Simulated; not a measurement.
# I (P-1): convergence with wavefunction cutoff

Aim: find how far wavefunction cutoff must go before the results for I settle, at PBEsol. This setting moves, with any that are tied to it; all else stays.

All numbers are computed with an electronic-structure code; they aren't measurements. Logs are shortened: lines on timing, memory, paths and dates and some standing lists are left out, and cuts for length are marked.

## 1. The cell of the first run

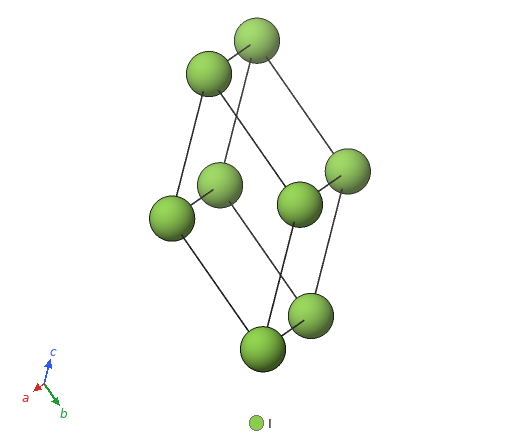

The structure, seen slightly off an axis (iodine green).

The cell isn't the ideal one: cell strained at random at fixed volume.

## 2. With wavefunction cutoff 400 eV

input.yaml reads:

```yaml
crystal:
  lattice:
    - [-1.589945, 1.632063, 4.236687]
    - [1.684208, -1.640203, 4.275524]
    - [1.555337, 1.605595, -4.239774]
  atoms:
    - { symbol: I, position: [0.00275, 0.011635, 0.015392] }
hamiltonian:
  xc: pbesol
  pseudopotentials: { kind: paw, level: accurate }
kpoints:
  mp_grid: { grid: [6, 6, 8] }
scf:
  occupations: { method: gaussian, width: 0.1 }
output:
  forces: true
  stress: true
  eigenvalues: true
basis:
  ecutwfc: "400 eV"
```

Potentials or basis: built-in PAW earlier set.

Run with:

```bash
dft run input.yaml --threads 2 --pin off --max-ram 5632MiB --backend cpu --events-out ev --progress --plain --runs-dir out
```

Run time: 4.6 s. Hardware: 2 threads of Intel Xeon at 2.50GHz (Skylake/Cascade Lake), shared host; peak memory 0.36 GiB.

Results:

| Quantity | Value |
| --- | --- |
| Free energy | -7434.6912 eV |
| Pressure | -1.5 GPa |
| Band gap on the k mesh | none (metal or under the smearing width) |

## 3. With wavefunction cutoff 500 eV

Changes to input.yaml since step 2:

```diff
@@ -19,2 +19,2 @@
 basis:
-  ecutwfc: "400 eV"
+  ecutwfc: "500 eV"
```

Potentials or basis: built-in PAW earlier set.

Run with:

```bash
dft run input.yaml --threads 2 --pin off --max-ram 5632MiB --backend cpu --events-out ev --progress --plain --runs-dir out
```

Wall time 6.2 s (2 threads of Intel Xeon at 2.50GHz (Skylake/Cascade Lake), shared host); peak memory 0.39 GiB.

Results:

* Free energy: -7434.7533 eV
* Pressure: -1.5 GPa
* Band gap on the k mesh: none (metal or under the smearing width)

## 4. With wavefunction cutoff 600 eV

Changes to input.yaml since step 3:

```diff
@@ -19,2 +19,2 @@
 basis:
-  ecutwfc: "500 eV"
+  ecutwfc: "600 eV"
```

Run with:

```bash
dft run input.yaml --threads 2 --pin off --max-ram 5632MiB --backend cpu --events-out ev --progress --plain --runs-dir out
```

Wall time 7.9 s (2 threads of Intel Xeon at 2.50GHz (Skylake/Cascade Lake), shared host); peak memory 0.42 GiB.

Results:

| Property | Result |
| --- | --- |
| Free energy | -7434.7536 eV |
| Pressure | -1.5 GPa |
| Band gap on the k mesh | none (metal or under the smearing width) |

## 5. With wavefunction cutoff 700 eV

Changes to input.yaml since step 4:

```diff
@@ -19,2 +19,2 @@
 basis:
-  ecutwfc: "600 eV"
+  ecutwfc: "700 eV"
```

Run with:

```bash
dft run input.yaml --threads 2 --pin off --max-ram 5632MiB --backend cpu --events-out ev --progress --plain --runs-dir out
```

Run time: 9.3 s. Hardware: 2 threads of Intel Xeon at 2.50GHz (Skylake/Cascade Lake), shared host; peak memory 0.46 GiB.

Results:

| Property | Result |
| --- | --- |
| Free energy | -7434.7536 eV |
| Pressure | -1.5 GPa |
| Band gap on the k mesh | none (metal or under the smearing width) |

## 6. With wavefunction cutoff 850 eV

Changes to input.yaml since step 5:

```diff
@@ -19,2 +19,2 @@
 basis:
-  ecutwfc: "700 eV"
+  ecutwfc: "850 eV"
```

Potentials or basis: built-in PAW earlier set.

Run with:

```bash
dft run input.yaml --threads 2 --pin off --max-ram 5632MiB --backend cpu --events-out ev --progress --plain --runs-dir out
```

It took 12 s on 2 threads of Intel Xeon at 2.50GHz (Skylake/Cascade Lake), shared host; peak memory 0.52 GiB.

Results (log left out):

```yaml
Free_energy: -7434.7537 eV
Pressure: -1.5 GPa
Band_gap_on_the_k_mesh: none (metal or under the smearing width)
```

## 7. With wavefunction cutoff 1000 eV

Changes to input.yaml since step 6:

```diff
@@ -19,2 +19,2 @@
 basis:
-  ecutwfc: "850 eV"
+  ecutwfc: "1000 eV"
```

Run with:

```bash
dft run input.yaml --threads 2 --pin off --max-ram 5632MiB --backend cpu --events-out ev --progress --plain --runs-dir out
```

Wall time 15 s (2 threads of Intel Xeon at 2.50GHz (Skylake/Cascade Lake), shared host); peak memory 0.57 GiB.

The run converged. Its results:

* Free energy: -7434.7538 eV
* Pressure: -1.5 GPa
* Band gap on the k mesh: none (metal or under the smearing width)

## 8. With wavefunction cutoff 1200 eV

Changes to input.yaml since step 7:

```diff
@@ -19,2 +19,2 @@
 basis:
-  ecutwfc: "1000 eV"
+  ecutwfc: "1200 eV"
```

Run with:

```bash
dft run input.yaml --threads 2 --pin off --max-ram 5632MiB --backend cpu --events-out ev --progress --plain --runs-dir out
```

Run time: 19 s. Hardware: 2 threads of Intel Xeon at 2.50GHz (Skylake/Cascade Lake), shared host; peak memory 0.67 GiB.

The run converged. Its results:

```yaml
Free_energy: -7434.7538 eV
Pressure: -1.5 GPa
Band_gap_on_the_k_mesh: none (metal or under the smearing width)
```

## 9. With wavefunction cutoff 1400 eV

Changes to input.yaml since step 8:

```diff
@@ -19,2 +19,2 @@
 basis:
-  ecutwfc: "1200 eV"
+  ecutwfc: "1400 eV"
```

Potentials or basis: built-in PAW earlier set.

Run with:

```bash
dft run input.yaml --threads 2 --pin off --max-ram 5632MiB --backend cpu --events-out ev --progress --plain --runs-dir out
```

It took 25 s on 2 threads of Intel Xeon at 2.50GHz (Skylake/Cascade Lake), shared host; peak memory 0.76 GiB.

It converged, with:

| Quantity | Value |
| --- | --- |
| Free energy | -7434.7538 eV |
| Pressure | -1.5 GPa |
| Band gap on the k mesh | none (metal or under the smearing width) |

## 10. With wavefunction cutoff 1700 eV

Changes to input.yaml since step 9:

```diff
@@ -19,2 +19,2 @@
 basis:
-  ecutwfc: "1400 eV"
+  ecutwfc: "1700 eV"
```

Potentials or basis: built-in PAW earlier set.

Run with:

```bash
dft run input.yaml --threads 2 --pin off --max-ram 5632MiB --backend cpu --events-out ev --progress --plain --runs-dir out
```

What it wrote:

```text
Warning: RAYON_NUM_THREADS=2 ignored (pool sized by the plan → 2); use --threads N
basis.fft_grid_basis auto: the FFT boxes are laid along the combinations [[1, 0, 1], [0, 1, 1], [0, 0, 1]] of the cell's own vectors, 3.238, 3.240 and 4.793 Å long. The dense box has 45×45×72 points. Along the cell's own vectors, as sized, it would have 72×72×72, 2.56 times as many. basis.fft_grid_basis: typed keeps the cell's own vectors: state it where this run's energies or levels are differenced outside the engine with another run's, or held beside a run that keeps those vectors.
Engine: dft, x86_64-unknown-linux-gnu
Pseudopotentials: kind: paw, level: accurate
Pseudopotential: I, paw, valence charge 17, recommended cutoff 620 eV (high), I.paw
Functional definition: PBEsol
  exchange = pbesol_x
  correlation = pbesol_c
Crystal: 1 atoms, lattice volume = 44.630 Å³
Basis set: ecut = 1700 eV, 7111 PW (Γ), FFT grids on a1+a3, a2+a3, a3, exchange–correlation on 90×90×144 points (8 copies of the dense FFT grid, shifted against one another)
Bands: 13, of which v1, the nominal top of the filled ones, is band 9 counted from 1 (8 counted from 0)
Symmetry: 2 space group operations
Space group: P-1 (ITA 2), of the structure as read, at distance tolerance 3.5e-5 Å
k-points: 148 of 288
Non-local potential: I, projectors of the file, l = 0: 2, l = 1: 2, l = 2: 3, l = 3: 2
PAW form: soft (Blöchl's): semilocal exchange-correlation on the pseudo side does not see the compensation charge
PAW frozen core: I, regenerated for the run's functional, and the local potential with it (the file was generated under x = pbe(κ = 0.804, μ = 0.2195149727645171), c = pbe(β = 0.06672455060314922))
PAW one-centre angular grid: I, 590 points (default); XC on 64 Gauss nodes
Initial density: superposition of atomic densities (chi_scale 0.1, normalization cell)
Initial wavefunctions: pseudopotential atomic-orbital guess
Functional: x = pbesol(κ = 0.804, μ = 0.12345679012345678), c = pbesol(β = 0.046)
SCF iter   1: F=—  HF=-7434.787825 eV  |F-HF|=—  |Δ(HF+E_count)|=         —  Δρ=1.32e-2  dr2=8.04e-2  ethr=3.10e-3  ⟨swp⟩=5.1  Hψ=11354  notcnv=0
preconditioner: auto → none  [insulator: Δε(μ)=0.110 eV  Ē_g=12.857 eV  σ=0.100 eV  W_gap=0.55  n_scr=10 (ndim 8)  ℏωp=14.7 eV  f_vac=0.189  D(μ)=0.44/eV (n_scr^D=0)  ε∞_Penn≈2.3]
SCF iter   2: F=—  HF=-7434.756485 eV  |F-HF|=—  |Δ(HF+E_count)|=   3.13e-2  Δρ=4.91e-3  dr2=8.65e-3  ethr=4.73e-4  ⟨swp⟩=2.0  Hψ=3686  notcnv=0  defer=56
SCF iter   3: F=—  HF=-7434.753800 eV  |F-HF|=—  |Δ(HF+E_count)|=   2.69e-3  Δρ=6.88e-4  dr2=1.39e-4  ethr=5.09e-5  ⟨swp⟩=2.0  Hψ=2353  notcnv=0  defer=56
SCF iter   4: F=—  HF=-7434.753833 eV  |F-HF|=—  |Δ(HF+E_count)|=   3.27e-5  Δρ=1.95e-4  dr2=1.05e-5  ethr=8.15e-7  ⟨swp⟩=2.1  Hψ=2999  notcnv=0  defer=56
SCF iter   5: F=—  HF=-7434.753820 eV  |F-HF|=—  |Δ(HF+E_count)|=   1.28e-5  Δρ=1.53e-5  dr2=6.05e-8  ethr=5.88e-10  ⟨swp⟩=7.1  Hψ=12718  notcnv=0
SCF iter   6: F=-7434.753820 eV  HF=-7434.753820 eV  |F-HF|=1.68e-9  |Δ(HF+E_count)|=   1.32e-8  Δρ=2.96e-6  dr2=1.34e-9  ethr=3.56e-10  ⟨swp⟩=3.4  Hψ=7296  notcnv=0
SCF 1 converged in 6 iterations: F = -7434.753820 eV  dr2 = 1.34e-9
SCF converged after 6 iterations
Free energy (F): -7434.753820 eV
Harris-Foulkes:  -7434.753820 eV  (|F-HF|=1.68e-9)
Internal energy: -7434.751665 eV  (E = F + TS)
E sigma→0 (E₀):  -7434.752742 eV
Entropy (-TS):   -0.002155 eV (-2.155 meV/atom)
Fermi energy:    4.728527 eV
--- Per-component energies (eV) ---
  E_band       = -406.727361
  E_kinetic    = 278.326306
  E_local      = -3275.057373  (includes V_loc(G=0)·N_el)
  E_nonlocal   = 967.021700
  E_hartree    = 1087.731987
  E_xc         = -209.135033
  E_vxc        = -151.990282  (∫ρ·V_xc dr)
  E_paw        = -4660.868737  (= ΣΔE_a)
  E_vpaw       = -400.491220  (= ΣTr[D̂ρ^β])
  E_aug_tail   = -0.000000  (compensation charges beyond the density's cutoff)
  E_ewald      = -1623.183096
  E_core_change = 0.412581  (= ΣΔE_core)
  E_smearing   = -0.002155  (= −TS)
  E_closure    = -0.000000  (closes the sum)
  Σ components = -7434.753820   (vs F -7434.753820, Δ=0.00e0)
--- Forces (eV/Å), atoms counted from 1 ---
  atom   1  I      0.00000000     0.00000000     0.00000000
  max |Σ_I F_I| component: 0.00e0 eV/Å
--- Stress (GPa, compression-positive) ---
       -2.033845       0.260836      -0.038540
        0.260836      -1.995376       0.006474
       -0.038540       0.006474      -0.495589
  P = ⅓ Tr σ = -1.5083 GPa (-15.083 kbar)
--- Band table (eV; the first three rows and the last of 148) ---
  k-point 0: bands = ["-40.4462", "-40.4256", "-40.2270", "-40.2219", "-40.1664", "-8.9845", "2.5085", "5.5495", "5.6332", "8.8783", "12.2070", "12.6988", "17.0693"]
  k-point 1: bands = ["-40.4406", "-40.4273", "-40.2279", "-40.2227", "-40.1644", "-8.6793", "2.7595", "4.3463", "4.4240", "9.4131", "14.1468", "14.4402", "14.4857"]
  k-point 2: bands = ["-40.4315", "-40.4272", "-40.2299", "-40.2246", "-40.1594", "-7.8519", "2.5554", "2.5915", "3.3777", "10.6608", "12.8025", "12.8565", "13.7525"]
  k-point 147: bands = ["-40.4462", "-40.4256", "-40.2270", "-40.2219", "-40.1664", "-8.8594", "1.0771", "5.4409", "5.5267", "11.8825", "12.1157", "13.9370", "17.3554"]
```

Run time: 35 s. Hardware: 2 threads of Intel Xeon at 2.50GHz (Skylake/Cascade Lake), shared host; peak memory 0.93 GiB.

Results:

| Quantity | Value |
| --- | --- |
| Free energy | -7434.7538 eV |
| Pressure | -1.5 GPa |
| Band gap on the k mesh | none (metal or under the smearing width) |

## 11. Result

| wavefunction cutoff | energy less the tightest run, at zero smearing (meV/atom) | SCF cycles | CPU time (s) | peak memory (GiB) |
| --- | --- | --- | --- | --- |
| 400 eV | 62.60 | 6 | 8.1 | 0.36 |
| 500 eV | 0.53 | 6 | 11 | 0.39 |
| 600 eV | 0.23 | 6 | 15 | 0.42 |
| 700 eV | 0.19 | 6 | 18 | 0.46 |
| 850 eV | 0.07 | 6 | 23 | 0.52 |
| 1000 eV | 0.05 | 6 | 29 | 0.57 |
| 1200 eV | 0.03 | 6 | 37 | 0.67 |
| 1400 eV | 0.01 | 6 | 48 | 0.76 |
| 1700 eV | 0.00 | 6 | 67 | 0.93 |

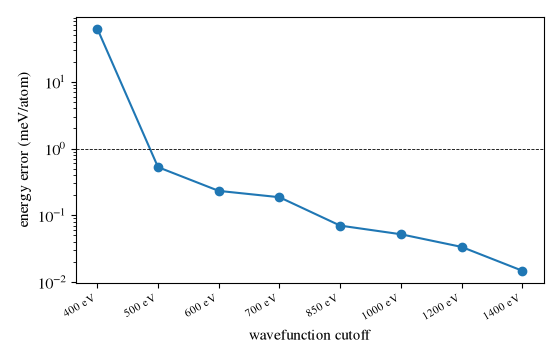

Size of the energy error against the tightest run, which is left out; errors under 0.01 meV/atom are drawn at 0.01, and the dashed line marks 1 meV/atom.

Against the tightest run, the energy stays within 1 meV/atom from 500 eV on. The tightest run that finished is the yardstick and may itself not be fully converged.

Caveats: an odd number of electrons without spin polarisation forces a metal; a magnetic or distorted state may lie lower.
